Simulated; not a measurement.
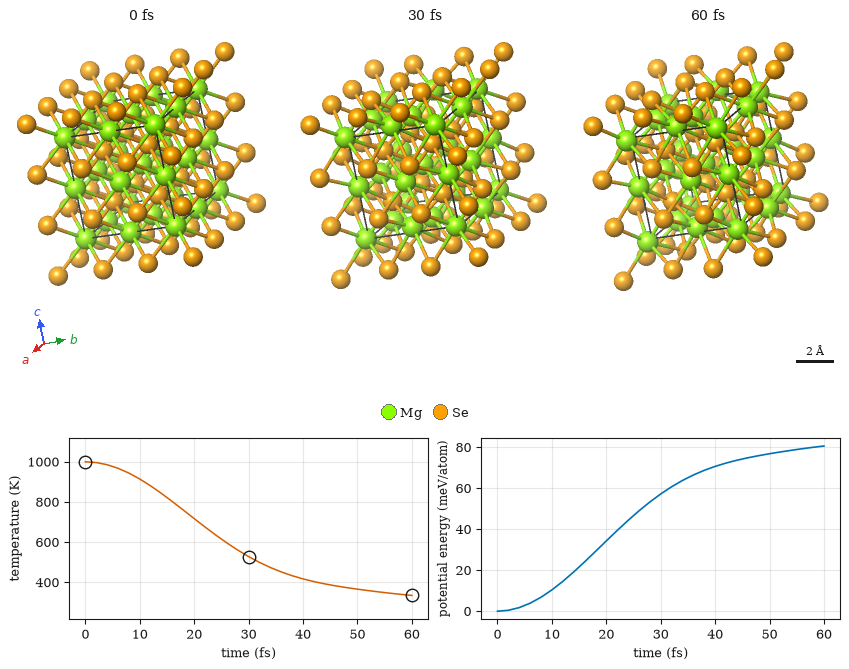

A Born-Oppenheimer molecular dynamics run of a 16-atom cell of MgSe (built on the measured structure type), 60 fs long. Frames and the history of the run. The picture is a ball-and-stick view of the reduced simulation cell, seen slightly off an axis. Bonds to atoms that aren't drawn are left out. Lengths and directions refer to the drawn axes.

These are results of an electronic-structure code, DFT, r2SCAN, plane waves, PAW, not measurements. Settings: plane-wave cutoff 500 eV; k-point mesh 2 × 2 × 2; Fermi-Dirac smearing 0.086 eV; constant energy (NVE); velocities drawn for 1000 K; time step 2 fs.

What do the frames and curves show?

Answer. The mean temperature in the second half is 404 K (standard deviation 57 K). The potential energy still changes at the end, so equilibrium isn't shown. The potential energy in the second half lies on average 72.3 meV per atom above the first frame. Root-mean-square distances from the starting positions over the second half, with the common drift of all atoms taken out: Mg 0.26 Å, Se 0.23 Å. The run lasts only 60 fs, too short to tell vibration from diffusion. The total energy stays between 0 and 0.081 meV per atom of its start. A straight-line fit has a slope that amounts to +0.058 meV per atom over 60 fs (under 0.1 % of the mean kinetic energy), and the ripple about it is under 0.1 % of the kinetic energy's fluctuation. With a drift under 2 % and a ripple under 7 %, the integration is accurate.

The r2SCAN dynamics run behind this (16 atoms in its input) took 4.6 min of wall time on 4 threads of Arm Neoverse V1, with a peak memory of 2.2 GiB. Launch command: `dft run input.yaml --threads 4 --pin off --max-ram 3686MiB --backend cpu --events-out ev --progress --plain --runs-dir out`. The host was shared, so the time is rough. The program was a development build.
